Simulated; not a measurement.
Run report: WS$_{2}$, geometry relaxation (part 1 of 2)

- system: WS$_{2}$ (slab, 9 atoms in the cell)
- method: DFT PBEsol, scalar-relativistic, plane waves, PAW, no spin polarisation

The structure derives from an entry of the Crystallography Open Database. The input holds or restrains some coordinates. It belongs to a series of runs on one base structure; here: clean slab, lower half held.

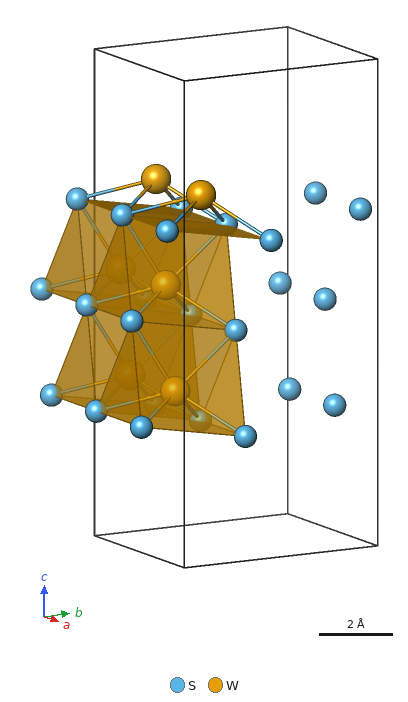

The structure as given in the input (polyhedral view of the 2 × 1 repeat of the cell, with the vacuum cut short, seen slightly off an axis; polyhedra are completed across the faces of the cell). An atom can appear more than once, as a periodic image.

Input file
```yaml
crystal:
  lattice:
    - [3.1476068045, 0.0, 0.0]
    - [-1.5738034023, 6.4349390115, 0.0]
    - [0.0, 0.0, 23.5179716437]
  atoms:
    - { symbol: S, position: [0.14145359, 0.28290718, 0.361425727] }
    - { symbol: S, position: [0.9004252594, 0.8008505187, 0.3802388718] }
    - { symbol: W, position: [0.5308948236, 0.0617896473, 0.4090820769] }
    - { symbol: S, position: [0.6713612265, 0.342722453, 0.4761718251] }
    - { symbol: S, position: [0.4303328959, 0.8606657918, 0.4949849698] }
    - { symbol: W, position: [0.0608024601, 0.1216049203, 0.5238281749] }
    - { symbol: S, position: [0.201268863, 0.4025377261, 0.5909179231] }
    - { symbol: S, position: [0.9602405324, 0.9204810648, 0.6097310678] }
    - { symbol: W, position: [0.5907100966, 0.1814201933, 0.638574273] }
basis:
  ecutwfc: 420
kpoints:
  mp_grid: { grid: [9, 4, 1] }
hamiltonian:
  xc: pbesol
scf:
  occupations: { method: gaussian, width: 0.05 }
output:
  forces: true
  eigenvalues: true
  write_density: true
  write_potential: true
  elf: true
  volumetric_format: npy
relax:
  adjacent_minimum: "off"
  f_tol: 0.03
  max_steps: 70
  constraints: [{ sites: [0, 1, 2, 3, 4] }]
efield:
  axis: 3
  dipole_correction: true
  ramp_width: 0.04
```

Run on 2 threads of Intel Xeon (Granite Rapids), 192 GiB of memory available, shared host.

Launched with:
```bash
dft run input.yaml --threads 2 --pin off --max-ram 5120MiB --backend cpu --events-out ev --progress --plain --runs-dir out
```

Output
```
Warning: crystal.symmetry: narrowed to the stabiliser of the k-point mesh — unitary ops 2 → 1; excluded 1 operation that carries a point of the 9×4×1 mesh (shift [0, 0, 0]) off the mesh (the run samples exactly the mesh kpoints.mp_grid names, as under crystal.symmetry.detect: false, and its converged state has the mesh's symmetry, not the crystal's; ε∞, the Born charges and the force constants of a linear response (`dielectric:` by the response, `phonons.method: dfpt`) are averaged over those of the crystal's operations that the state keeps within a tolerance, where `mesh_tensors`, `unaveraged_element` or `gamma_mean_max_change_ev_ang2` stands beside them; a row that `dielectric.field_direction` solves alone is averaged likewise, with nothing beside; a Γ-centred mesh of equal divisions is mapped onto itself by every operation and keeps the whole group, as does a half-shifted one under kpoints.further_shifts: images)
Engine: dft, x86_64-unknown-linux-gnu
Pseudopotentials: kind: paw
Pseudopotential: S, paw, valence charge 6, recommended cutoff 420 eV (normal), S.paw
Pseudopotential: W, paw, valence charge 14, recommended cutoff 420 eV (normal), W.paw
Functional definition: PBEsol
  exchange = pbesol_x
  correlation = pbesol_c
Crystal: 9 atoms, lattice volume = 476.348 Å³
Basis set: ecut = 420 eV, 9267 PW (Γ), exchange–correlation on 48×90×320 points (8 copies of the dense FFT grid, shifted against one another)
Bands: 48, of which v1, the nominal top of the filled ones, is band 39 counted from 1 (38 counted from 0)
Symmetry: 1 space group operations
k-points: 19 of 36 (time reversal used)
Non-local potential: S, projectors of the file, l = 0: 2, l = 1: 2, l = 2: 2
Non-local potential: W, projectors of the file, l = 0: 3, l = 1: 2, l = 2: 2, l = 3: 1
PAW form: soft (Blöchl's): semilocal exchange-correlation on the pseudo side does not see the compensation charge
PAW frozen core: S, regenerated for the run's functional, and the local potential with it (the file was generated under x = pbe(κ = 0.804, μ = 0.2195149727645171), c = pbe(β = 0.06672455060314922))
PAW frozen core: W, regenerated for the run's functional, and the local potential with it (the file was generated under x = pbe(κ = 0.804, μ = 0.2195149727645171), c = pbe(β = 0.06672455060314922))
PAW one-centre angular grid: S, 110 points (default); XC on 64 Gauss nodes
PAW one-centre angular grid: W, 590 points (default); XC on 64 Gauss nodes
Initial density: superposition of atomic densities (neutral atoms: chi_scale 0, normalization atom), corrected by the library's trained network
Initial wavefunctions: pseudopotential atomic-orbital guess
Functional: x = pbesol(κ = 0.804, μ = 0.12345679012345678), c = pbesol(β = 0.046)
SCF iter   1: F=—  HF=-36081.838717 eV  |F-HF|=—  |Δ(HF+E_count)|=         —  Δρ=6.92e-3  dr2=1.49e0  ethr=1.77e-3  p=0.182 e·Å  D=6.91e-2 V/Å  ΔV_dip=-1.62 eV  dr2_dipole=4.53e-1  V_vac-E_F(+/−)=4.43/6.06 eV  ⟨swp⟩=8.2  Hψ=4212  notcnv=0  defer=11
efield: sawtooth ramp at fractional position 0.9800 (placed from the atoms, in the widest stretch of the axis that holds none; the zero of the levels goes with the place), width 0.0400; the density the first Hamiltonian is built on has a dipole p = 0.182 e·Å; the dipole correction subtracts the counter field D = 6.91e-2 V/Å, which shifts the + side's vacuum level by -1.62 eV against the − side's; the planar-averaged density in the ramp window peaks in size at 8.5e-6 e/Å³
preconditioner: auto → LDOS  [metal: Δε(μ)=0.005 eV  Ē_g=7.505 eV  σ=0.050 eV  W_gap=0.06  n_scr=46 (ndim 8)  ℏωp=12.5 eV  f_vac=0.593  D(μ)=11.30/eV (n_scr^D=54)  β→1.0]
SCF iter   2: F=—  HF=-36081.816860 eV  |F-HF|=—  |Δ(HF+E_count)|=   2.19e-2  Δρ=2.62e-3  dr2=9.42e-2  ethr=1.77e-3  p=0.211 e·Å  D=8.01e-2 V/Å  ΔV_dip=-1.88 eV  dr2_dipole=1.73e-2  V_vac-E_F(+/−)=4.38/6.27 eV  ⟨swp⟩=1.9  Hψ=1101  notcnv=0  defer=33
SCF iter   3: F=—  HF=-36081.813411 eV  |F-HF|=—  |Δ(HF+E_count)|=   3.45e-3  Δρ=1.48e-3  dr2=4.07e-2  ethr=1.21e-4  p=0.209 e·Å  D=7.95e-2 V/Å  ΔV_dip=-1.87 eV  dr2_dipole=7.32e-3  V_vac-E_F(+/−)=4.40/6.27 eV  ⟨swp⟩=2.1  Hψ=1369  notcnv=0  defer=56
SCF iter   4: F=—  HF=-36081.811901 eV  |F-HF|=—  |Δ(HF+E_count)|=   1.51e-3  Δρ=5.47e-4  dr2=6.16e-3  ethr=5.22e-5  p=0.212 e·Å  D=8.04e-2 V/Å  ΔV_dip=-1.89 eV  dr2_dipole=1.14e-3  V_vac-E_F(+/−)=4.38/6.27 eV  ⟨swp⟩=2.1  Hψ=1064  notcnv=0  defer=56
SCF iter   5: F=—  HF=-36081.811544 eV  |F-HF|=—  |Δ(HF+E_count)|=   3.58e-4  Δρ=2.70e-4  dr2=1.90e-3  ethr=7.89e-6  p=0.212 e·Å  D=8.06e-2 V/Å  ΔV_dip=-1.90 eV  dr2_dipole=6.03e-4  V_vac-E_F(+/−)=4.39/6.29 eV  ⟨swp⟩=2.1  Hψ=1257  notcnv=0  defer=56
SCF iter   6: F=—  HF=-36081.811512 eV  |F-HF|=—  |Δ(HF+E_count)|=   3.19e-5  Δρ=8.96e-5  dr2=8.28e-5  ethr=2.43e-6  p=0.212 e·Å  D=8.06e-2 V/Å  ΔV_dip=-1.90 eV  dr2_dipole=6.38e-7  V_vac-E_F(+/−)=4.39/6.29 eV  ⟨swp⟩=1.3  Hψ=882  notcnv=0  defer=56
SCF iter   7: F=—  HF=-36081.811524 eV  |F-HF|=—  |Δ(HF+E_count)|=   1.27e-5  Δρ=3.59e-5  dr2=2.31e-5  ethr=2.88e-8  p=0.212 e·Å  D=8.05e-2 V/Å  ΔV_dip=-1.89 eV  dr2_dipole=6.13e-6  V_vac-E_F(+/−)=4.40/6.29 eV  ⟨swp⟩=22.6  Hψ=11466  notcnv=0
SCF iter   8: F=-36081.811517 eV  HF=-36081.811525 eV  |F-HF|=8.57e-6  |Δ(HF+E_count)|=   8.62e-7  Δρ=2.64e-5  dr2=1.00e-5  ethr=2.88e-8  p=0.212 e·Å  D=8.05e-2 V/Å  ΔV_dip=-1.89 eV  dr2_dipole=2.56e-7  V_vac-E_F(+/−)=4.40/6.29 eV  ⟨swp⟩=15.0  Hψ=9267  notcnv=0
SCF 1 converged in 8 iterations: F = -36081.811517 eV  dr2 = 1.00e-5
  greatest PAW one-centre occupation: 1.000 electrons in one spin orbital (limit 2), on the W atom at site 2 (counted from 0), in its partial waves of l = 0
relax step   1: F+E_penalty+E_count = -36081.81151675 eV  Δ(F+E_penalty+E_count) = +0.000e0 eV  max|allowed force component| = 1.961e0 eV/Å  Δτ_max = 0.0000 Å  (8 SCF iters, dr2 threshold 2.25e-5 eV, accepted)
Initial density: handed on by an earlier stage of this run
Initial wavefunctions: those handed on with the density
iter 1 solved again at ethr=1.89e-3 eV; its pass at ethr=3.10e-3 eV (dr2=1.47e0 eV) is discarded
SCF iter   1: F=—  HF=-36082.086278 eV  |F-HF|=—  |Δ(HF+E_count)|=         —  Δρ=8.72e-3  dr2=1.35e0  ethr=1.89e-3  p=0.212 e·Å  D=8.05e-2 V/Å  ΔV_dip=-1.89 eV  dr2_dipole=4.99e-1  V_vac-E_F(+/−)=4.27/6.16 eV  ⟨swp⟩=1.0  Hψ=3606  notcnv=0  defer=29
efield: sawtooth ramp at fractional position 0.9800 (handed on by an earlier solve), width 0.0400; the density the first Hamiltonian is built on has a dipole p = 0.212 e·Å; the dipole correction subtracts the counter field D = 8.05e-2 V/Å, which shifts the + side's vacuum level by -1.89 eV against the − side's; the planar-averaged density in the ramp window peaks in size at 1.1e-6 e/Å³
preconditioner: auto → LDOS  [metal: Δε(μ)=0.040 eV  Ē_g=7.629 eV  σ=0.050 eV  W_gap=0.39  n_scr=46 (ndim 8)  ℏωp=12.5 eV  f_vac=0.595  D(μ)=3.42/eV (n_scr^D=18)  β→1.0]
SCF iter   2: F=—  HF=-36082.580574 eV  |F-HF|=—  |Δ(HF+E_count)|=   4.94e-1  Δρ=2.38e-2  dr2=3.16e1  ethr=1.73e-3  p=0.305 e·Å  D=1.16e-1 V/Å  ΔV_dip=-2.72 eV  dr2_dipole=1.26e1  V_vac-E_F(+/−)=4.11/6.83 eV  ⟨swp⟩=3.3  Hψ=1705  notcnv=0  defer=33  recentre
SCF iter   3: F=—  HF=-36082.054339 eV  |F-HF|=—  |Δ(HF+E_count)|=   5.26e-1  Δρ=6.30e-3  dr2=7.74e-1  ethr=1.73e-3  p=0.219 e·Å  D=8.33e-2 V/Å  ΔV_dip=-1.96 eV  dr2_dipole=2.79e-1  V_vac-E_F(+/−)=4.27/6.23 eV  ⟨swp⟩=2.7  Hψ=1332  notcnv=0  defer=34
SCF iter   4: F=—  HF=-36082.040061 eV  |F-HF|=—  |Δ(HF+E_count)|=   1.43e-2  Δρ=1.77e-3  dr2=4.78e-2  ethr=9.93e-4  p=0.227 e·Å  D=8.61e-2 V/Å  ΔV_dip=-2.03 eV  dr2_dipole=8.69e-3  V_vac-E_F(+/−)=4.26/6.28 eV  ⟨swp⟩=1.9  Hψ=938  notcnv=0  defer=38
SCF iter   5: F=—  HF=-36082.037148 eV  |F-HF|=—  |Δ(HF+E_count)|=   2.91e-3  Δρ=1.13e-3  dr2=6.11e-2  ethr=6.12e-5  p=0.227 e·Å  D=8.62e-2 V/Å  ΔV_dip=-2.03 eV  dr2_dipole=2.46e-2  V_vac-E_F(+/−)=4.27/6.30 eV  ⟨swp⟩=2.2  Hψ=1422  notcnv=0  defer=43
SCF iter   6: F=—  HF=-36082.036266 eV  |F-HF|=—  |Δ(HF+E_count)|=   8.82e-4  Δρ=6.16e-4  dr2=1.99e-2  ethr=6.12e-5  p=0.222 e·Å  D=8.42e-2 V/Å  ΔV_dip=-1.98 eV  dr2_dipole=7.81e-3  V_vac-E_F(+/−)=4.31/6.29 eV  ⟨swp⟩=1.0  Hψ=869  notcnv=0  defer=43
SCF iter   7: F=—  HF=-36082.035995 eV  |F-HF|=—  |Δ(HF+E_count)|=   2.71e-4  Δρ=2.46e-4  dr2=2.12e-3  ethr=2.55e-5  p=0.220 e·Å  D=8.34e-2 V/Å  ΔV_dip=-1.96 eV  dr2_dipole=7.89e-4  V_vac-E_F(+/−)=4.33/6.29 eV  ⟨swp⟩=1.0  Hψ=869  notcnv=0  defer=43
SCF iter   8: F=—  HF=-36082.036000 eV  |F-HF|=—  |Δ(HF+E_count)|=   5.36e-6  Δρ=8.81e-5  dr2=1.01e-4  ethr=2.72e-6  p=0.219 e·Å  D=8.31e-2 V/Å  ΔV_dip=-1.95 eV  dr2_dipole=8.76e-9  V_vac-E_F(+/−)=4.33/6.29 eV  ⟨swp⟩=1.7  Hψ=968  notcnv=0  defer=43
SCF iter   9: F=—  HF=-36082.036000 eV  |F-HF|=—  |Δ(HF+E_count)|=   3.92e-7  Δρ=5.83e-5  dr2=1.25e-4  ethr=1.29e-7  p=0.218 e·Å  D=8.28e-2 V/Å  ΔV_dip=-1.95 eV  dr2_dipole=3.40e-5  V_vac-E_F(+/−)=4.34/6.29 eV  ⟨swp⟩=2.0  Hψ=1297  notcnv=0  defer=43
SCF iter  10: F=-36082.035983 eV  HF=-36082.035997 eV  |F-HF|=1.38e-5  |Δ(HF+E_count)|=   2.85e-6  Δρ=3.30e-5  dr2=1.58e-5  ethr=1.28e-7  p=0.218 e·Å  D=8.28e-2 V/Å  ΔV_dip=-1.95 eV  dr2_dipole=2.08e-7  V_vac-E_F(+/−)=4.34/6.29 eV  ⟨swp⟩=22.3  Hψ=10174  notcnv=0
SCF 2 converged in 10 iterations: F = -36082.035983 eV  dr2 = 1.58e-5
relax step   2: F+E_penalty+E_count = -36082.03598307 eV  Δ(F+E_penalty+E_count) = -2.245e-1 eV  max|allowed force component| = 3.243e-1 eV/Å  Δτ_max = 0.1946 Å  (10 SCF iters, dr2 threshold 1.00e-4 eV, accepted)
SCF iter   1: F=—  HF=-36082.043350 eV  |F-HF|=—  |Δ(HF+E_count)|=         —  Δρ=1.19e-3  dr2=1.44e-2  ethr=9.58e-4  p=0.218 e·Å  D=8.28e-2 V/Å  ΔV_dip=-1.95 eV  dr2_dipole=7.93e-4  V_vac-E_F(+/−)=4.34/6.29 eV  ⟨swp⟩=2.7  Hψ=1479  notcnv=0  defer=40
efield: sawtooth ramp at fractional position 0.9800 (handed on by an earlier solve), width 0.0400; the density the first Hamiltonian is built on has a dipole p = 0.218 e·Å; the dipole correction subtracts the counter field D = 8.28e-2 V/Å, which shifts the + side's vacuum level by -1.95 eV against the − side's; the planar-averaged density in the ramp window peaks in size at 7.8e-7 e/Å³
preconditioner: auto → LDOS  [metal: Δε(μ)=0.046 eV  Ē_g=7.549 eV  σ=0.050 eV  W_gap=0.47  n_scr=46 (ndim 8)  ℏωp=12.5 eV  f_vac=0.592  D(μ)=5.93/eV (n_scr^D=28)  β→1.0]
SCF iter   2: F=—  HF=-36082.044863 eV  |F-HF|=—  |Δ(HF+E_count)|=   1.51e-3  Δρ=7.81e-4  dr2=7.82e-3  ethr=1.84e-5  p=0.216 e·Å  D=8.21e-2 V/Å  ΔV_dip=-1.93 eV  dr2_dipole=5.77e-5  V_vac-E_F(+/−)=4.36/6.29 eV  ⟨swp⟩=2.0  Hψ=1656  notcnv=0  defer=43
SCF iter   3: F=—  HF=-36082.043622 eV  |F-HF|=—  |Δ(HF+E_count)|=   1.24e-3  Δρ=3.12e-4  dr2=2.15e-3  ethr=1.00e-5  p=0.217 e·Å  D=8.25e-2 V/Å  ΔV_dip=-1.94 eV  dr2_dipole=1.04e-4  V_vac-E_F(+/−)=4.35/6.29 eV  ⟨swp⟩=2.0  Hψ=1360  notcnv=0  defer=43
SCF iter   4: F=—  HF=-36082.043456 eV  |F-HF|=—  |Δ(HF+E_count)|=   1.66e-4  Δρ=1.03e-4  dr2=2.15e-4  ethr=2.76e-6  p=0.217 e·Å  D=8.24e-2 V/Å  ΔV_dip=-1.94 eV  dr2_dipole=5.41e-7  V_vac-E_F(+/−)=4.35/6.29 eV  ⟨swp⟩=2.0  Hψ=1280  notcnv=0  defer=43
SCF iter   5: F=—  HF=-36082.043442 eV  |F-HF|=—  |Δ(HF+E_count)|=   1.49e-5  Δρ=4.56e-5  dr2=4.27e-5  ethr=2.75e-7  p=0.217 e·Å  D=8.23e-2 V/Å  ΔV_dip=-1.94 eV  dr2_dipole=4.82e-6  V_vac-E_F(+/−)=4.35/6.29 eV  ⟨swp⟩=2.1  Hψ=1249  notcnv=0  defer=43
SCF iter   6: F=-36082.043438 eV  HF=-36082.043442 eV  |F-HF|=4.17e-6  |Δ(HF+E_count)|=   4.28e-7  Δρ=1.78e-5  dr2=5.27e-6  ethr=8.43e-9  p=0.217 e·Å  D=8.23e-2 V/Å  ΔV_dip=-1.93 eV  dr2_dipole=1.36e-9  V_vac-E_F(+/−)=4.35/6.29 eV  ⟨swp⟩=19.9  Hψ=10149  notcnv=0
SCF 3 converged in 6 iterations: F = -36082.043438 eV  dr2 = 5.27e-6
relax step   3: F+E_penalty+E_count = -36082.04343776 eV  Δ(F+E_penalty+E_count) = -7.455e-3 eV  max|allowed force component| = 7.521e-2 eV/Å  Δτ_max = 0.0312 Å  (6 SCF iters, dr2 threshold 6.58e-6 eV, accepted)
SCF iter   1: F=—  HF=-36082.044508 eV  |F-HF|=—  |Δ(HF+E_count)|=         —  Δρ=8.14e-4  dr2=1.33e-2  ethr=3.31e-5  p=0.217 e·Å  D=8.23e-2 V/Å  ΔV_dip=-1.93 eV  dr2_dipole=4.14e-3  V_vac-E_F(+/−)=4.35/6.28 eV  ⟨swp⟩=2.8  Hψ=1869  notcnv=0  defer=42
efield: sawtooth ramp at fractional position 0.9800 (handed on by an earlier solve), width 0.0400; the density the first Hamiltonian is built on has a dipole p = 0.217 e·Å; the dipole correction subtracts the counter field D = 8.23e-2 V/Å, which shifts the + side's vacuum level by -1.93 eV against the − side's; the planar-averaged density in the ramp window peaks in size at 9.6e-7 e/Å³
preconditioner: auto → LDOS  [metal: Δε(μ)=0.032 eV  Ē_g=7.553 eV  σ=0.050 eV  W_gap=0.33  n_scr=46 (ndim 8)  ℏωp=12.5 eV  f_vac=0.593  D(μ)=5.94/eV (n_scr^D=28)  β→1.0]
SCF iter   2: F=—  HF=-36082.044361 eV  |F-HF|=—  |Δ(HF+E_count)|=   1.47e-4  Δρ=5.73e-4  dr2=7.99e-3  ethr=1.70e-5  p=0.217 e·Å  D=8.23e-2 V/Å  ΔV_dip=-1.94 eV  dr2_dipole=1.83e-3  V_vac-E_F(+/−)=4.36/6.29 eV  ⟨swp⟩=1.7  Hψ=1113  notcnv=0  defer=42
SCF iter   3: F=—  HF=-36082.044013 eV  |F-HF|=—  |Δ(HF+E_count)|=   3.48e-4  Δρ=2.04e-4  dr2=9.80e-4  ethr=1.02e-5  p=0.217 e·Å  D=8.24e-2 V/Å  ΔV_dip=-1.94 eV  dr2_dipole=1.54e-4  V_vac-E_F(+/−)=4.35/6.29 eV  ⟨swp⟩=2.0  Hψ=1198  notcnv=0  defer=42
SCF iter   4: F=—  HF=-36082.043941 eV  |F-HF|=—  |Δ(HF+E_count)|=   7.16e-5  Δρ=4.57e-5  dr2=3.46e-5  ethr=1.26e-6  p=0.217 e·Å  D=8.23e-2 V/Å  ΔV_dip=-1.94 eV  dr2_dipole=5.80e-6  V_vac-E_F(+/−)=4.35/6.29 eV  ⟨swp⟩=2.0  Hψ=1250  notcnv=0  defer=42
SCF iter   5: F=—  HF=-36082.044015 eV  |F-HF|=—  |Δ(HF+E_count)|=   7.40e-5  Δρ=1.75e-5  dr2=3.73e-6  ethr=4.44e-8  p=0.217 e·Å  D=8.23e-2 V/Å  ΔV_dip=-1.94 eV  dr2_dipole=2.82e-7  V_vac-E_F(+/−)=4.35/6.29 eV  ⟨swp⟩=2.2  Hψ=1352  notcnv=0  defer=42
SCF iter   6: F=—  HF=-36082.044016 eV  |F-HF|=—  |Δ(HF+E_count)|=   1.48e-6  Δρ=1.10e-5  dr2=1.63e-6  ethr=4.78e-9  p=0.217 e·Å  D=8.23e-2 V/Å  ΔV_dip=-1.93 eV  dr2_dipole=5.48e-8  V_vac-E_F(+/−)=4.35/6.29 eV  ⟨swp⟩=2.1  Hψ=1222  notcnv=0  defer=42
SCF iter   7: F=—  HF=-36082.044017 eV  |F-HF|=—  |Δ(HF+E_count)|=   2.61e-7  Δρ=5.26e-6  dr2=3.46e-7  ethr=2.09e-9  p=0.217 e·Å  D=8.23e-2 V/Å  ΔV_dip=-1.93 eV  dr2_dipole=1.93e-8  V_vac-E_F(+/−)=4.36/6.29 eV  ⟨swp⟩=2.0  Hψ=1108  notcnv=0  defer=42
SCF iter   8: F=-36082.044017 eV  HF=-36082.044017 eV  |F-HF|=1.65e-8  |Δ(HF+E_count)|=   3.50e-8  Δρ=2.50e-6  dr2=6.50e-8  ethr=1.28e-10  p=0.217 e·Å  D=8.22e-2 V/Å  ΔV_dip=-1.93 eV  dr2_dipole=2.04e-9  V_vac-E_F(+/−)=4.36/6.29 eV  ⟨swp⟩=18.6  Hψ=8202  notcnv=0
SCF 4 converged in 8 iterations: F = -36082.044017 eV  dr2 = 6.50e-8
relax step   4: F+E_penalty+E_count = -36082.04401670 eV  Δ(F+E_penalty+E_count) = -5.789e-4 eV  max|allowed force component| = 2.214e-2 eV/Å  Δτ_max = 0.0141 Å  (8 SCF iters, accepted)
```

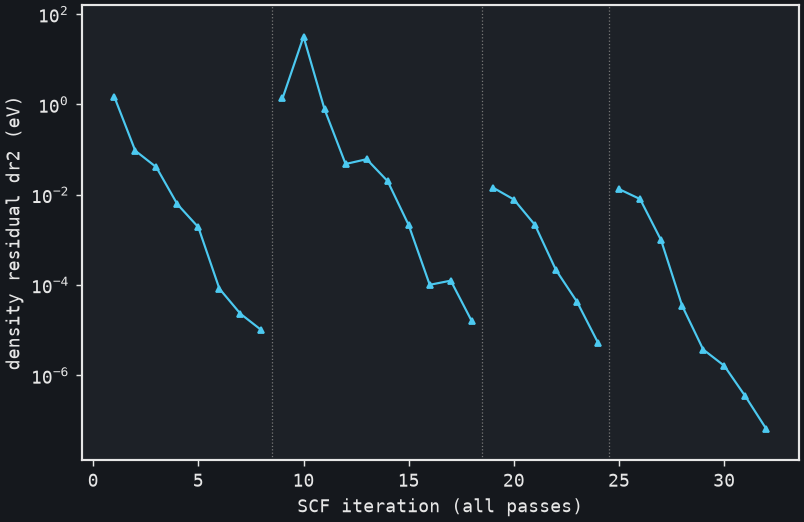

Convergence of the self-consistent field: density residual dr2 against the SCF iteration. The dotted lines part the SCF passes of the relaxation: geometry steps, rejected trials and re-solves on a re-selected basis. The passes take 8, 10, 6 and 8 iterations.
